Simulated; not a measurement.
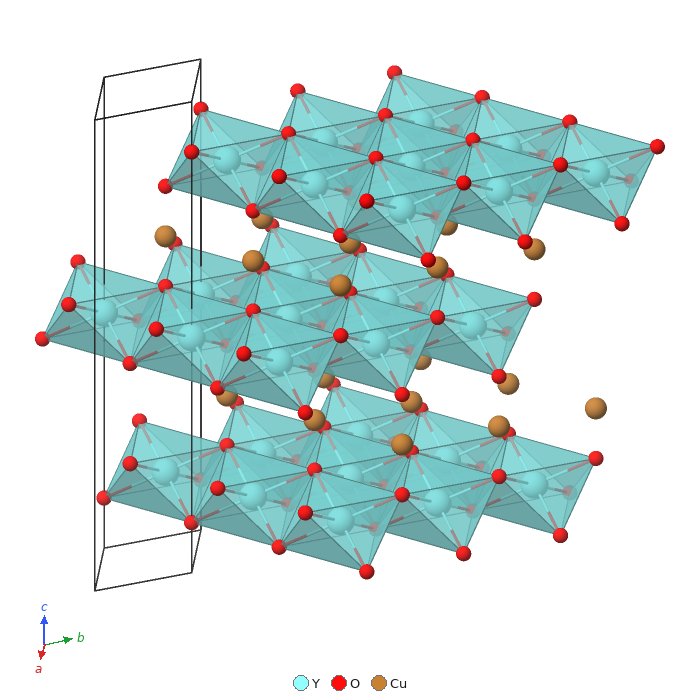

Polyhedra are drawn about Y (bonds: O–Y below 2.6 Å); other atoms are plain spheres.

YCuO2 (space group R-3m, No. 166): the input geometry of an electronic-structure calculation (not necessarily at equilibrium).

Sharing among the drawn polyhedra:

```tsv
site	polyhedron	corner-sharing neighbours	edge-sharing	face-sharing	bond (Å)
Y	YO6 octahedron	0	6	0	2.28
```

They form layers of edge-sharing octahedra parallel to (001). Their corner atoms also have Cu as close neighbours (those links are not drawn).

The PBE single point behind this (4 atoms in its input) needed 1.8 s of wall time on 4 threads of AMD EPYC 7R43 (Zen 3), with a peak memory of 0.44 GiB. The host was shared with other jobs. The program was a development build.
